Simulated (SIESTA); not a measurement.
# Energy of WS$_{2}$ along an even scaling of the cell

System: WS$_{2}$ (6 atoms in the cell).
Method: Kohn-Sham DFT of a periodic cell, PBEsol, PseudoDojo 0.4 standard, converted to PSML, no spin polarisation (SIESTA 5.4.2).

The 7 runs differ only in the geometry, by an even scaling of the cell at fixed fractional positions. The structure derives from an entry of the Crystallography Open Database.

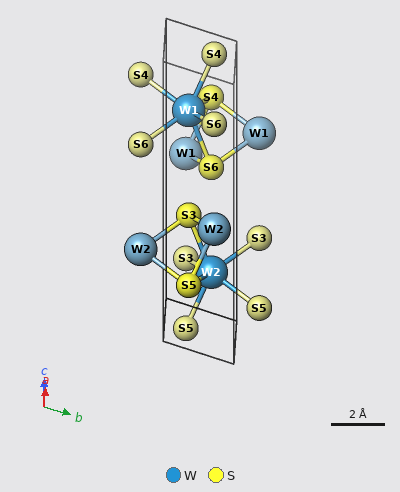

Figure 1. The structure of run 4 (ball-and-stick view of the cell of the calculation, seen at an oblique angle; neighbours outside the cell are drawn fainter; atoms are numbered from 1 in the order of the input). An atom can appear more than once, as a periodic image.

**Input of run 4**
```
SystemName                      Tungstenite
SystemLabel                     WS2
NumberOfSpecies                 2
NumberOfAtoms                   6
%block ChemicalSpeciesLabel
  1  74 W
  2  16 S
%endblock ChemicalSpeciesLabel

LatticeConstant                 1.0 Ang
%block LatticeVectors
     3.1800000000     0.0000000000     0.0000000000
    -1.5900000000     2.7539607840     0.0000000000
     0.0000000000     0.0000000000    12.5000000000
%endblock LatticeVectors
AtomicCoordinatesFormat         Fractional
%block AtomicCoordinatesAndAtomicSpecies
     0.6666666667     0.3333333333     0.7500000000  1  W
     0.3333333333     0.6666666667     0.2500000000  1  W
     0.6666666667     0.3333333333     0.3750000000  2  S
     0.3333333333     0.6666666667     0.8750000000  2  S
     0.6666666667     0.3333333333     0.1250000000  2  S
     0.3333333333     0.6666666667     0.6250000000  2  S
%endblock AtomicCoordinatesAndAtomicSpecies

%block kgrid.MonkhorstPack
   10   0   0  0.0
    0  10   0  0.0
    0   0   3  0.0
%endblock kgrid.MonkhorstPack
XC.Functional                   GGA
XC.Authors                      PBEsol
PAO.BasisSize                   DZP
PAO.EnergyShift                 0.003 Ry
Mesh.Cutoff                     800 Ry
OccupationFunction              FD
ElectronicTemperature           0.05 eV
MaxSCFIterations                120
SCF.MustConverge                false
SCF.Mixer.Method                Pulay
SCF.Mixer.Weight                0.25
SCF.Mixer.History               8
SCF.DM.Tolerance                5.0e-05
SCF.H.Tolerance                 1.0e-03 eV
WriteForces                     true
Charge.Mulliken                 end
%block PAO.Basis
  W 5
  n=5 0 2
    3.045 0.000
  n=6 0 2
    7.595 0.000
  n=5 1 2
    3.655 0.000
  n=6 1 1
    7.595
  n=5 2 2
    6.615 0.000
%endblock PAO.Basis
```

Command:
```bash
siesta WS2.fdf > WS2.out 2>&1
```

Run 3 differs from it as follows:
```diff
-     3.1800000000     0.0000000000     0.0000000000
-    -1.5900000000     2.7539607840     0.0000000000
-     0.0000000000     0.0000000000    12.5000000000
+     3.1586570750     0.0000000000     0.0000000000
+    -1.5793285375     2.7354772688     0.0000000000
+     0.0000000000     0.0000000000    12.4161048547
```

**Results, with one run withheld**

```tsv
run	volume per atom (Å³)	free energy per atom, from the lowest run given (meV)	pressure (GPa)	gap on the mesh (eV)
1	17.150	39.58	12.01	1.08
2	17.515	17.28	7.66	1.10
3	17.880	?	?	?
4	18.245	0.00	0.22	1.14
5	18.610	3.16	−2.91	1.15
6	18.975	13.16	−5.79	1.16
7	19.340	29.24	−8.31	1.17
```

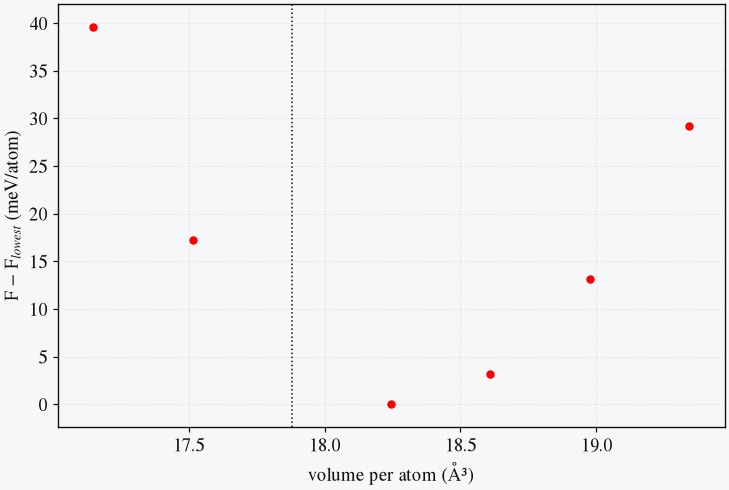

Figure 2. Free energy per atom of the runs given; the dotted line marks run 3.

What should run 3 give?

A cubic polynomial in V^(−2/3) (the Birch–Murnaghan form), fitted to the 6 runs given, misses them by at most 0.01 meV per atom. With x = V^(−2/3) − 0.14411 Å⁻², it reads F = −0.015317 − 117.27 x + 1.0202e+06 x² + 1.499e+06 x³ (meV per atom). At run 3 it gives 4.41 meV per atom, and the run itself gives 4.43. The slope of the fit gives a pressure −dF/dV of 3.73 GPa there, and the run prints 3.72 GPa. The fit has its minimum at 18.268 Å³ per atom, where V d²F/dV² gives 165 GPa. Cell shape and fractional positions are held, so this is the stiffness under even scaling; the relaxed bulk modulus wasn't computed and can be far lower in a crystal of layers, chains or molecules like this one. The gap on the mesh goes, without turning, from 1.08 eV in run 1 to 1.17 eV in run 7; run 3 has 1.12 eV. These are gaps of this functional on this mesh, which can miss the band edges; they aren't the measured gap.

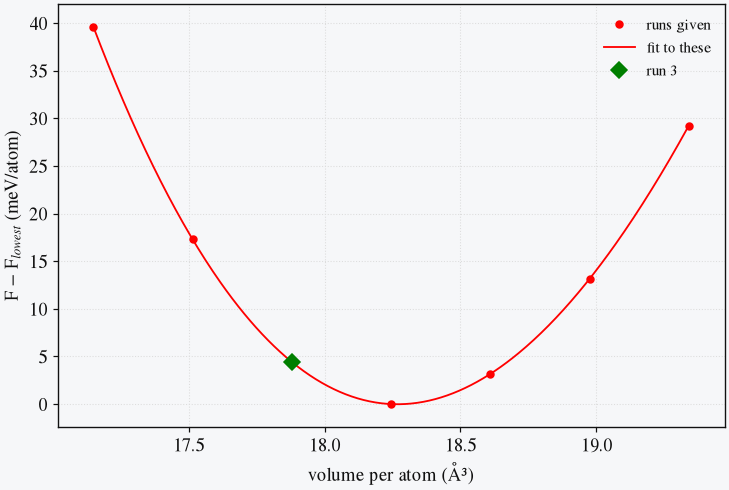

Figure 3. The fit and the withheld run.

**Some lines of the output (run 3)**
```
[...]
outcell: Cell volume (Ang**3)        :    107.2805
stepf: Fermi-Dirac step function
siesta: Etot    =     -5320.516324
siesta: FreeEng =     -5320.516324
        iscf     Eharris(eV)        E_KS(eV)     FreeEng(eV)     dDmax    Ef(eV) dHmax(eV)
siesta: E_KS(eV) =            -5329.5036
siesta: E_KS - E_eggbox =     -5329.5036
siesta: Etot    =     -5329.503649
siesta: FreeEng =     -5329.503650
siesta:         Fermi =      -4.088659
siesta: Cell volume =        107.280542 Ang**3
    Orbital volume contribution        =           4.595008 eV
```

Notes: Points of doubt noted for this run: mulliken charges of long orbitals. Spin–orbit coupling is left out, which matters for W. With a small basis of atomic orbitals these values can differ much from converged plane-wave results.

Timing: 7 timed runs behind this (PBEsol single point; inputs of 6 atoms) needed 2.1 to 2.3 min of wall time each (median 2.2 min), on one thread of Intel Xeon Platinum 8259CL (Skylake/Cascade Lake). The hosts were shared with other jobs, which can slow a run.
